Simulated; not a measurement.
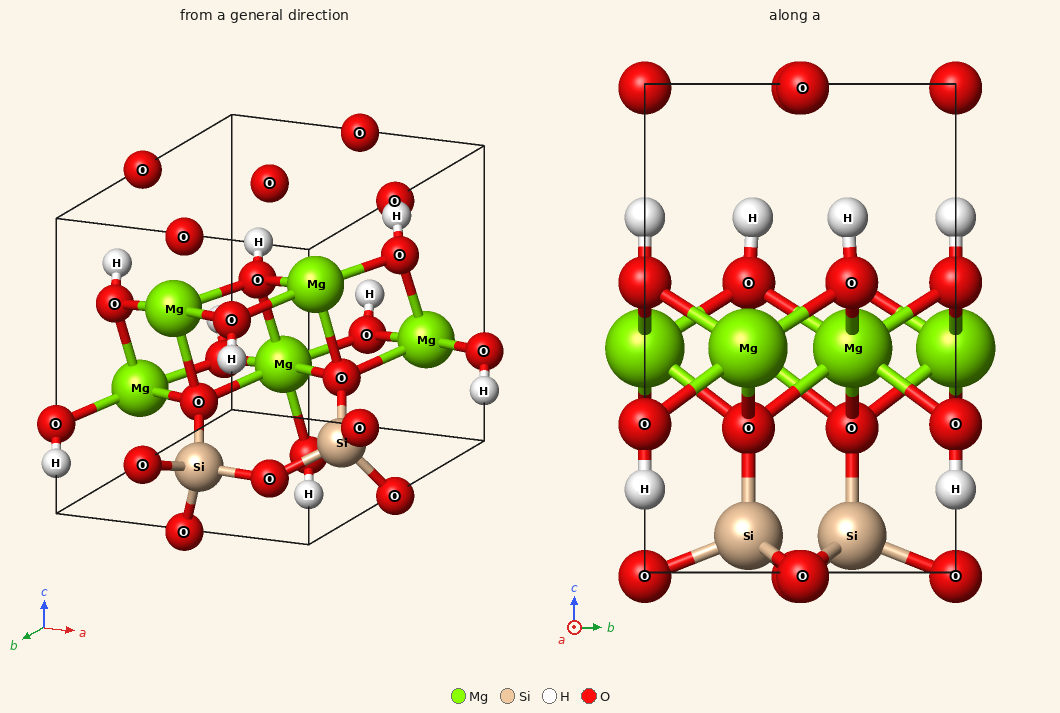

Drawn in the ball-and-stick manner and seen from a general direction and along the a axis. The conventional unit cell is outlined; an atom on or near a face, edge or corner is repeated at each equivalent position.

Bonds shown: H–O up to 1.27 Å, Mg–O up to 2.68 Å, O–Si up to 2.05 Å (cut-off distances).

Find the formula by counting the atoms in the cell.

Mg3Si2H4O9. The cell holds 3 Mg, 2 Si, 4 H, 9 O, counting shared atoms by their share.

Identify the space group.

P31m (No. 157).

What does the coordination shell of Mg look like?

Each Mg has six O in a distorted octahedral arrangement.

What is the coordination of Si?

Four O in a tetrahedral arrangement.

How do the bonded atoms link up through the crystal?

The contacts within bonding distance build Mg3Si2H4O9 layers parallel to (001).

Provenance: a structure listed in the Materials Project. Earlier steps of the study may have refined or changed the cell and positions. It went into a calculation with the program.

At this level of theory the cell isn't at rest (compressed, at 6 GPa), so its distances can differ from those at equilibrium, the more so the softer the solid.

Time and hardware: the PBE band structure behind this (18 atoms in its input) took 7.5 s (wall time) on one NVIDIA H100 GPU, with 2 threads of AMD EPYC 7R13 (Zen 3). The host was shared with other jobs. The program was a development build.
